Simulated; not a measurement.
## Band-structure calculation of La$_{2}$O$_{3}$

The run: band-structure calculation of La$_{2}$O$_{3}$ (P1, 5 atoms in the cell). Method and program: DFT, PBE, all-electron LAPW, scalar-relativistic, no spin polarisation.

The structure derives from an entry of the Crystallography Open Database. It belongs to a series of runs on one base structure; here: equal xy, yz and zx shear strains of +2 %. Figures and captions count atoms from 1; the log counts them from 0 in places.

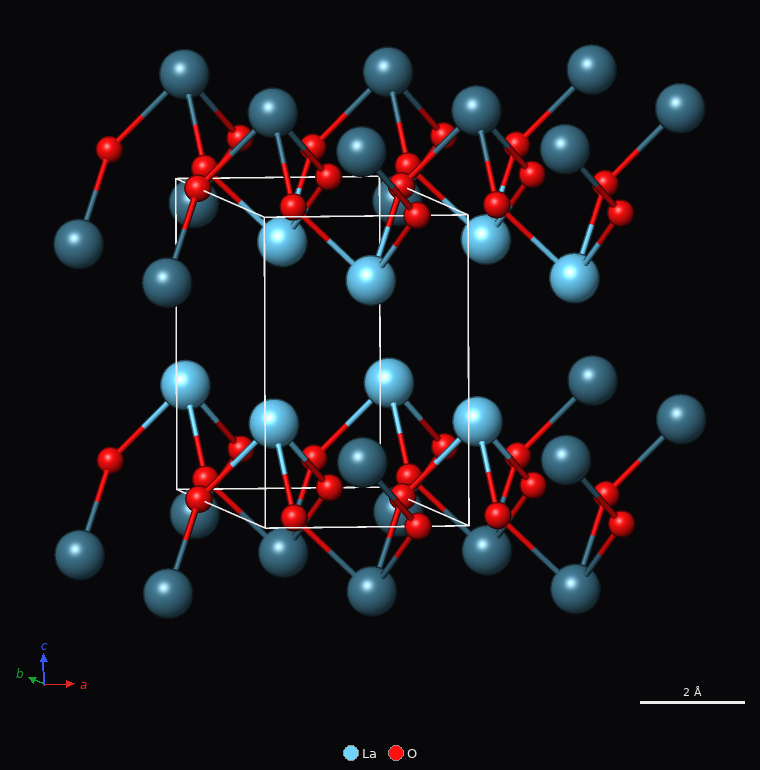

Fig. 1: The structure as given in the input (ball-and-stick view of the cell of the calculation, repeated 2 × 2 × 1, seen slightly off an axis; neighbours outside the cell are drawn fainter).

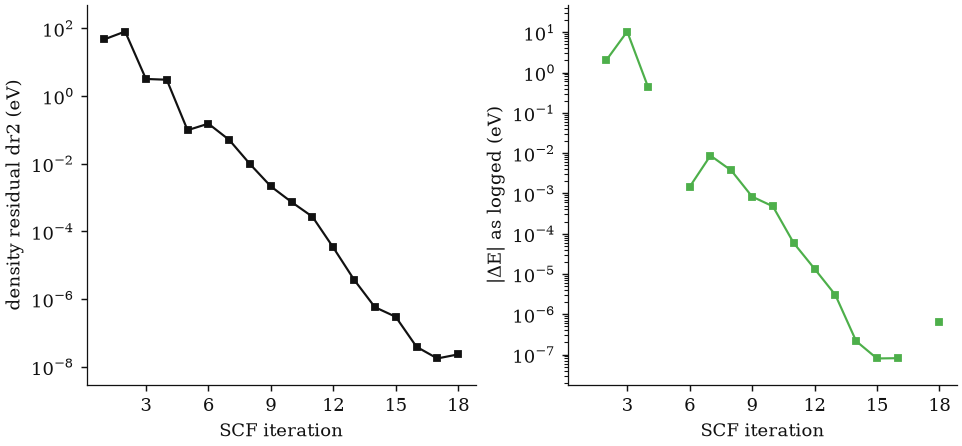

Fig. 2: Convergence of the self-consistent field: density residual dr2 and size of the energy change against the SCF iteration. The residual falls almost steadily, with no more than small rises.

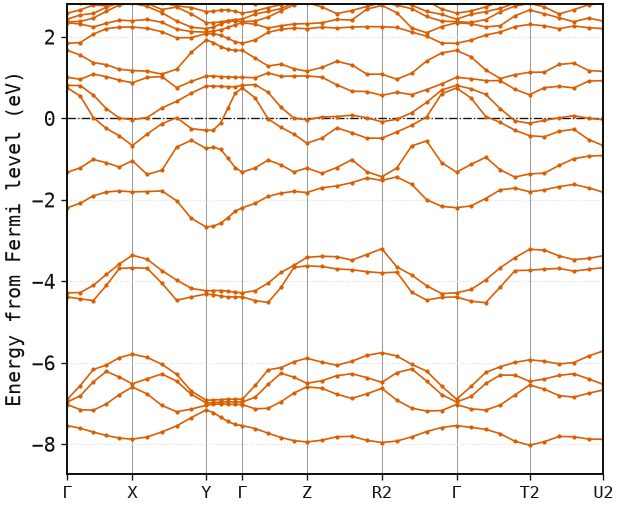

Fig. 3: Band structure along Γ–X–Y–Γ–Z–R2–Γ–T2–U2, with energies from the Fermi level. Bands cross the Fermi level: a metal at this level of theory.

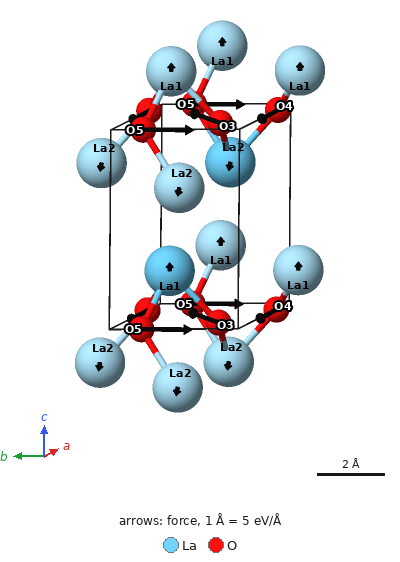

Fig. 4: Forces on the atoms as black arrows (ball-and-stick view of the cell of the calculation, seen at an oblique angle; neighbours outside the cell are drawn fainter; atoms are numbered from 1 in the order of the input). The largest act on O5 (7.83 eV/Å); O3 (7.82 eV/Å); O4 (7.62 eV/Å). The geometry is not a stationary point of this energy.

The input that produced these results follows, with the program's output.

Input
```yaml
crystal:
  lattice:
    - [3.9300000706, 0.0393000007, 0.0393000007]
    - [-1.9309652363, 3.3838298976, 0.0143847986]
    - [0.0612, 0.0612, 6.12]
  atoms:
    - { symbol: La, position: [0.3333333333, 0.6666666667, 0.25] }
    - { symbol: La, position: [0.6666666667, 0.3333333333, 0.75] }
    - { symbol: O, position: [0.25, 0.25, 0.0] }
    - { symbol: O, position: [0.75, 0.0, 0.0] }
    - { symbol: O, position: [0.0, 0.75, 0.0] }
kpoints:
  mp_grid: { grid: [6, 6, 4] }
  band_path:
    path:
      - [0.0, 0.0, 0.0]
      - [0.0, -0.5, 0.0]
      - [0.0, 0.0, 0.5]
      - [0.0, 0.0, 0.0]
      - [-0.5, 0.0, 0.0]
      - [-0.5, 0.5, -0.5]
      - [0.0, 0.0, 0.0]
      - [-0.5, 0.0, -0.5]
      - [-0.5, 0.5, 0.0]
    npoints: 5
scf:
  occupations: { method: fermi_dirac, width: 0.02 }
hamiltonian:
  xc: pbe
  pseudopotentials: { kind: all_electron, lapw: { basis_error: 0.001 } }
output:
  forces: true
  stress: true
  eigenvalues: true
```

Run as:
```bash
dft run input.yaml --threads 2 --pin off --max-ram 6144MiB --backend cpu --events-out ev --progress --plain --runs-dir out
```

Output
```
LAPW: plane waves up to 11.141 Å⁻¹, error target 1.0e-3 eV per atom; small_component_spin mean_spin; O in spheres of 0.844 Å, 8 of its electrons in bands, Dirac shells []; La in spheres of 1.064 Å, 29 of its electrons in bands, Dirac shells [] (how accurate: hamiltonian.pseudopotentials.lapw.basis_error, Limitations)
Engine: dft, x86_64-unknown-linux-gnu
Pseudopotentials: kind: all_electron
Pseudopotential: La, LAPW, valence charge 29, lapw/all_electron/scalar/gaussian/La, Koelling and Harmon's equation, gaussian nucleus
Pseudopotential: O, LAPW, valence charge 8, lapw/all_electron/scalar/gaussian/O, Koelling and Harmon's equation, gaussian nucleus
Functional definition: PBE
  parameter kappa = 0.804
  parameter beta = 0.06672455060314922
  exchange = pbe_x(kappa = kappa, mu = beta*pi^2/3)
  correlation = pbe_c(beta = beta)
Crystal: 5 atoms, lattice volume = 81.835 Å³
Basis set: ecut = 472.8894518519364 eV, 1877 PW (Γ), exchange–correlation at level 2
Bands: 50, of which v1, the nominal top of the filled ones, is band 41 counted from 1 (40 counted from 0)
Symmetry: 1 space group operations
Space group: P1 (ITA 1), of the structure as read, at distance tolerance 4.3e-5 Å
k-points: 76 of 144 (time reversal used)
Non-local potential: La, projectors of the file, none
Non-local potential: O, projectors of the file, none
Initial density: superposition of atomic densities (chi_scale 0.1, normalization cell, long waves kept (reshape's long-wave potential 0.52 eV rms))
Initial wavefunctions: plane waves of lowest kinetic energy (no species holds an atomic orbital)
Functional: x = pbe(κ = 0.804, μ = 0.2195149727645171), c = pbe(β = 0.06672455060314922)
iter 1 solved again at ethr=5.74e-2 eV; its pass at ethr=1.00e-1 eV (dr2=4.71e1 eV) is discarded
SCF iter   1: F=—  HF=-468365.307451 eV  |F-HF|=—  |Δ(HF+E_count)|=         —  Δρ=1.41e-1  dr2=4.71e1  ethr=5.74e-2  ⟨swp⟩=2.0  Hψ=24678  notcnv=0
preconditioner: auto → Resta (q_TF=auto, 2.729 Å⁻¹)  ε∞=3.9  [insulator: Δε(μ)=1.429 eV  Ē_g=14.583 eV  σ=0.020 eV  W_gap=1.00  n_scr=24 (ndim 8)  ℏωp=24.6 eV  f_vac=0.000  D(μ)=0.00/eV (n_scr^D=0)  ε∞_Penn≈3.9]
SCF iter   2: F=—  HF=-468367.333007 eV  |F-HF|=—  |Δ(HF+E_count)|=    2.03e0  Δρ=1.73e-1  dr2=8.03e1  ethr=5.74e-2  ⟨swp⟩=3.0  Hψ=11927  notcnv=0
preconditioner: auto → Kerker (q_TF=auto, 2.729 Å⁻¹)  [metal: Δε(μ)=0.019 eV  Ē_g=11.198 eV  σ=0.020 eV  W_gap=0.23  n_scr=24 (ndim 8)  ℏωp=24.6 eV  f_vac=0.000  D(μ)=2.62/eV (n_scr^D=22)]
iter 3 solved again at ethr=3.89e-3 eV; its pass at ethr=5.74e-2 eV (dr2=3.19e0 eV) is discarded
SCF iter   3: F=—  HF=-468356.919301 eV  |F-HF|=—  |Δ(HF+E_count)|=    1.04e1  Δρ=4.45e-2  dr2=3.18e0  ethr=3.89e-3  ⟨swp⟩=2.0  Hψ=19432  notcnv=0
SCF iter   4: F=—  HF=-468356.480599 eV  |F-HF|=—  |Δ(HF+E_count)|=   4.39e-1  Δρ=3.19e-2  dr2=3.02e0  ethr=3.87e-3  ⟨swp⟩=3.0  Hψ=12763  notcnv=0
SCF iter   5: F=—  HF=-468356.243570 eV  |F-HF|=—  |Δ(HF+E_count)|=         —  Δρ=8.75e-3  dr2=9.75e-2  ethr=3.68e-3  ⟨swp⟩=2.2  Hψ=11264  notcnv=0
the basis was enlarged: its passes take 881.9 KiB over the memory plan, 2 of 2 planned eigensolver slots
SCF iter   6: F=—  HF=-468356.242119 eV  |F-HF|=—  |Δ(HF+E_count)|=   1.45e-3  Δρ=7.57e-3  dr2=1.52e-1  ethr=1.19e-4  ⟨swp⟩=3.5  Hψ=12926  notcnv=0
SCF iter   7: F=—  HF=-468356.233438 eV  |F-HF|=—  |Δ(HF+E_count)|=   8.68e-3  Δρ=4.46e-3  dr2=5.04e-2  ethr=1.19e-4  ⟨swp⟩=2.1  Hψ=12067  notcnv=0
SCF iter   8: F=—  HF=-468356.229725 eV  |F-HF|=—  |Δ(HF+E_count)|=   3.71e-3  Δρ=2.43e-3  dr2=9.70e-3  ethr=6.15e-5  ⟨swp⟩=2.8  Hψ=12210  notcnv=0
SCF iter   9: F=—  HF=-468356.228892 eV  |F-HF|=—  |Δ(HF+E_count)|=   8.33e-4  Δρ=1.35e-3  dr2=2.13e-3  ethr=1.18e-5  ⟨swp⟩=2.8  Hψ=12094  notcnv=0
SCF iter  10: F=—  HF=-468356.228415 eV  |F-HF|=—  |Δ(HF+E_count)|=   4.77e-4  Δρ=5.63e-4  dr2=7.31e-4  ethr=2.59e-6  ⟨swp⟩=3.0  Hψ=12465  notcnv=0
SCF iter  11: F=—  HF=-468356.228356 eV  |F-HF|=—  |Δ(HF+E_count)|=   5.87e-5  Δρ=2.93e-4  dr2=2.70e-4  ethr=8.91e-7  ⟨swp⟩=2.0  Hψ=11447  notcnv=0
SCF iter  12: F=—  HF=-468356.228343 eV  |F-HF|=—  |Δ(HF+E_count)|=   1.35e-5  Δρ=1.53e-4  dr2=3.33e-5  ethr=3.30e-7  ⟨swp⟩=2.0  Hψ=11444  notcnv=0
SCF iter  13: F=—  HF=-468356.228346 eV  |F-HF|=—  |Δ(HF+E_count)|=   3.03e-6  Δρ=5.19e-5  dr2=3.72e-6  ethr=4.06e-8  ⟨swp⟩=2.0  Hψ=11448  notcnv=0
SCF iter  14: F=—  HF=-468356.228346 eV  |F-HF|=—  |Δ(HF+E_count)|=   2.16e-7  Δρ=1.86e-5  dr2=5.74e-7  ethr=4.54e-9  ⟨swp⟩=2.6  Hψ=11503  notcnv=0
SCF iter  15: F=—  HF=-468356.228346 eV  |F-HF|=—  |Δ(HF+E_count)|=   8.02e-8  Δρ=1.64e-5  dr2=2.98e-7  ethr=6.99e-10  ⟨swp⟩=3.0  Hψ=12111  notcnv=0
iter 16 did not close the SCF: its close was put off for a basis of augmented plane waves that was refined there (scf_convergence_deferred on its scf_iter line)
SCF iter  16: F=-468356.228346 eV  HF=-468356.228346 eV  |F-HF|=2.47e-8  |Δ(HF+E_count)|=   8.15e-8  Δρ=4.46e-6  dr2=3.87e-8  ethr=3.64e-10  ⟨swp⟩=3.0  Hψ=12059  notcnv=0
SCF iter  17: F=—  HF=-468356.228431 eV  |F-HF|=—  |Δ(HF+E_count)|=         —  Δρ=5.20e-6  dr2=1.75e-8  ethr=4.72e-11  ⟨swp⟩=3.0  Hψ=11618  notcnv=0
the basis was enlarged: its passes take 930.8 KiB over the memory plan, 2 of 2 planned eigensolver slots
SCF iter  18: F=-468356.228431 eV  HF=-468356.228431 eV  |F-HF|=9.21e-8  |Δ(HF+E_count)|=   6.41e-7  Δρ=4.85e-6  dr2=2.31e-8  ethr=2.14e-11  ⟨swp⟩=3.0  Hψ=12581  notcnv=0
SCF 1 converged in 18 iterations: F = -468356.228431 eV  dr2 = 2.31e-8
NSCF: frozen V_eff on 41 k-points
SCF converged after 18 iterations
Free energy (F): -468356.228431 eV
Harris-Foulkes:  -468356.228431 eV  (|F-HF|=9.21e-8)
Internal energy: -468356.221680 eV  (E = F + TS)
E sigma→0 (E₀):  -468356.225056 eV
Entropy (-TS):   -0.006751 eV (-1.350 meV/atom)
Fermi energy:    15.515502 eV
--- Per-component energies (eV) ---
  E_band       = -7536.937997
  E_kinetic    = 499848.191252
  E_xc         = -11809.064516
  E_electrostatic = -956395.348416  (all electrons and nuclei)
  E_smearing   = -0.006751  (= −TS)
  E_closure    = 0.000000  (closes the sum)
  E_atoms      = -468329.423351  (free atoms, spherical and without spin; not in F)
  Σ components = -468356.228431   (vs F -468356.228431, Δ=0.00e0)
  Basis errors (estimates in eV, not in F): energy 5.8e-4 per atom: plane waves 5.3e-4 (3.1e-4 summed), levels above the bands 1.1e-67, relativity 1.0e-7, radial functions 5.0e-5, core shells 2.1e-7; eigenvalues (radial functions only) 3.0e-6; not estimated: angular momenta, meshes, grids; target (lapw.basis_error) 1.0e-3; muffin-tin radii O 0.844 Å, La 1.064 Å
--- Forces (eV/Å), atoms counted from 1 ---
  atom   1  La    -0.11623357    -0.04256232     1.40429921
  atom   2  La     0.04181055     0.26788786    -1.41872719
  atom   3  O      3.89817406     6.76991233     0.31058218
  atom   4  O     -7.61738768    -0.14670174    -0.19602763
  atom   5  O      3.79366162    -6.84852332    -0.10010652
  max |Σ_I F_I| component: 2.50e-5 eV/Å
--- Stress (GPa, compression-positive) ---
       53.393184       0.320338      -0.002774
        0.320338      52.730195      -0.542421
       -0.002774      -0.542421      18.550269
  P = ⅓ Tr σ = 41.5579 GPa (415.579 kbar)
--- Band table (eV; the first three rows and the last of 76) ---
  k-point 0: bands = ["-491.5335", "-491.4757", "-491.3860", "-242.7132", "-242.7105", "-176.3403", "-176.3373", "-176.3372", "-176.3354", "-176.2724", "-176.2696", "-80.3856", "-80.3848", "-80.3834", "-80.3822", "-80.3269", "-80.3246", "-80.3245", "-80.3220", "-80.3170", "-80.3145", "-16.9412", "-16.5453", "-8.0291", "-3.6220", "-3.3444", "-0.6176", "-0.5855", "-0.4957", "-0.1774", "0.9938", "1.1301", "7.9729", "8.4893", "8.5497", "8.6192", "11.1301", "11.2320", "13.3208", "14.1937", "16.2626", "16.3249", "16.5224", "17.1846", "17.3575", "17.8619", "17.8883", "17.9520", "18.0965", "18.3354"]
  k-point 1: bands = ["-491.5335", "-491.4757", "-491.3860", "-242.7132", "-242.7105", "-176.3403", "-176.3373", "-176.3372", "-176.3354", "-176.2724", "-176.2696", "-80.3856", "-80.3848", "-80.3834", "-80.3822", "-80.3269", "-80.3246", "-80.3245", "-80.3220", "-80.3170", "-80.3145", "-16.9066", "-16.5852", "-7.9979", "-3.6222", "-3.3413", "-0.8922", "-0.6294", "-0.5493", "0.1698", "0.9707", "1.1247", "8.1230", "8.4982", "8.5526", "8.6159", "11.1419", "11.2816", "13.0012", "14.6578", "15.5683", "16.2959", "16.5373", "17.2395", "17.5189", "17.7161", "17.8697", "17.8971", "18.1790", "18.5589"]
  k-point 2: bands = ["-491.5335", "-491.4757", "-491.3860", "-242.7132", "-242.7105", "-176.3403", "-176.3373", "-176.3372", "-176.3354", "-176.2724", "-176.2696", "-80.3856", "-80.3848", "-80.3834", "-80.3822", "-80.3269", "-80.3246", "-80.3245", "-80.3220", "-80.3170", "-80.3145", "-16.8604", "-16.6367", "-7.9663", "-3.6223", "-3.3385", "-1.1105", "-0.5929", "-0.5792", "0.3512", "0.9857", "1.0859", "8.3572", "8.4696", "8.5296", "8.5941", "11.2024", "11.2821", "12.8474", "14.7749", "15.2191", "16.3086", "16.5545", "17.4395", "17.5955", "17.6314", "17.7172", "17.8640", "18.1338", "18.6448"]
  k-point 75: bands = ["-491.5335", "-491.4757", "-491.3860", "-242.7132", "-242.7105", "-176.3403", "-176.3373", "-176.3372", "-176.3354", "-176.2724", "-176.2696", "-80.3855", "-80.3848", "-80.3834", "-80.3822", "-80.3269", "-80.3246", "-80.3245", "-80.3220", "-80.3170", "-80.3144", "-16.6338", "-16.5897", "-7.8665", "-4.7966", "-4.1429", "-1.0836", "-0.9019", "-0.7168", "-0.2291", "1.4975", "2.0215", "7.5561", "8.8861", "9.0320", "9.7612", "11.7215", "12.3143", "13.9916", "14.0814", "15.0277", "15.4305", "16.0793", "16.6001", "17.7645", "18.2887", "18.3542", "18.4681", "18.5349", "18.5610"]
```

Summary

```tsv
quantity	value
outcome	converged
space group (tolerance 0.01 Å)	P1 (1)
electrons in bands	82
free energy	−468356.2284 eV
Fermi energy	15.516 eV
pressure	41.56 GPa
electronic character	metal
largest force (length of the vector)	7.830 eV/Å
hardware	2 threads of Intel Xeon (Sapphire Rapids), 64 GiB of memory available, shared host
wall time	2.7 min (CPU time 5.2 min)
peak memory	0.98 GiB
```
